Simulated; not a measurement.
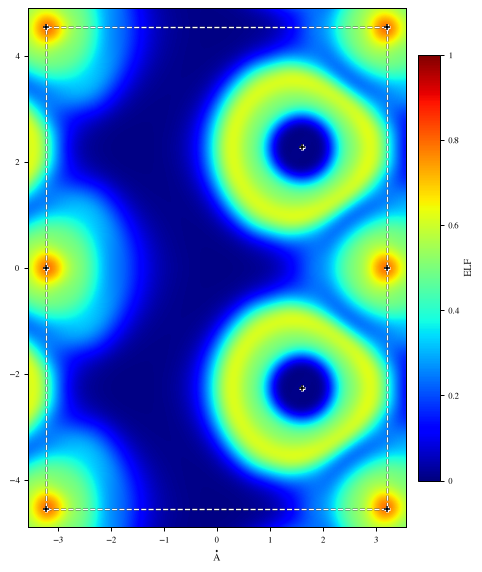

The ELF on a plane through atoms (crosses mark nuclei in the plane).

All numbers below come from Kohn-Sham DFT of a periodic cell, PBE, built-in PAW.

Candidates:
A. FeO, a = 4.31 Å, b = 4.31 Å, c = 4.31 Å, α = 90.00°, β = 90.00°, γ = 90.00°. Space group Fm-3m; spin-polarised.
B. LaS, a = 5.85 Å, b = 5.85 Å, c = 4.14 Å, α = 90.00°, β = 135.00°, γ = 90.00°. Space group P1; changed on purpose from its base cell (atoms moved at random by about 0.05 A); not relaxed (largest force 0.5 eV/Å).
C. HgTe, a = 6.43 Å, b = 6.43 Å, c = 6.43 Å, α = 90.00°, β = 90.00°, γ = 90.00°. Space group F-43m; computed pressure about 5 GPa in this cell; the program warned that the cutoff is below the recommended one.

### Which candidate gave the map?

Candidate C: HgTe on the (110) plane of the conventional cell, which holds Hg and Te. Hg–Te (2.78 Å): the ELF is about 0.40 at the midpoint and 0.25 at its lowest between the atoms (no localised pair shows between them).

Time and hardware: 3 timed runs behind this (PBE single point; inputs of 2 atoms) needed 1.3 to 15 s of wall time each, on 1 to 2 threads of Intel Xeon Platinum 8375C (Ice Lake) or Intel Xeon at 2.3 GHz. The hosts were shared, and the program was a development build.
